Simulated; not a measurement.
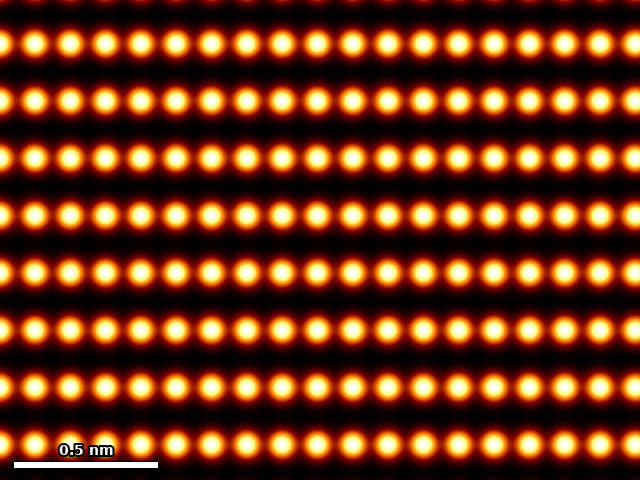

Z-contrast image of Co (P6_3/mmc, No. 194). Simulation: incoherent imaging, intensity Z^1.7 per atom, probe width 0.68 Å, thin sample. The probe carries 25 % of its weight in a tail 2.5 times as wide. The display is stretched by a gamma of 0.8; percentages refer to the linear signal. Atomic positions: the end point of a relaxation with DFT PBEsol, scalar-relativistic, plane waves, PAW.

```cif
data_structure
_symmetry_space_group_name_H-M 'P6_3/mmc'
_symmetry_Int_Tables_number 194
_cell_length_a 2.4551
_cell_length_b 2.4551
_cell_length_c 7.9639
_cell_angle_alpha 90.000
_cell_angle_beta 90.000
_cell_angle_gamma 120.000
_cell_volume 41.57
loop_
_atom_site_label
_atom_site_type_symbol
_atom_site_symmetry_multiplicity
_atom_site_Wyckoff_symbol
_atom_site_fract_x
_atom_site_fract_y
_atom_site_fract_z
_atom_site_occupancy
Co1 Co 2 a 0.00000 0.00000 0.00000 1
Co2 Co 2 c 0.33333 0.66667 0.25000 1
```

**Which beam direction gives this image, [101], [201], [210] or [421]? (Directions equivalent by symmetry count as one.)**

[210]. The projected cells are 2.35 × 2.43 Å, 119° for [101]; 2.09 × 2.37 Å, 116° for [201]; 1.23 × 1.99 Å, 90° for [210]; 1.90 × 1.90 Å, 100° for [421], and the image repeats as the [210] one does.

Time and hardware: the PBEsol cell relaxation behind this (4 atoms in its input) took 1.7 min of wall time on one thread (processor not recorded). The program was a development build.
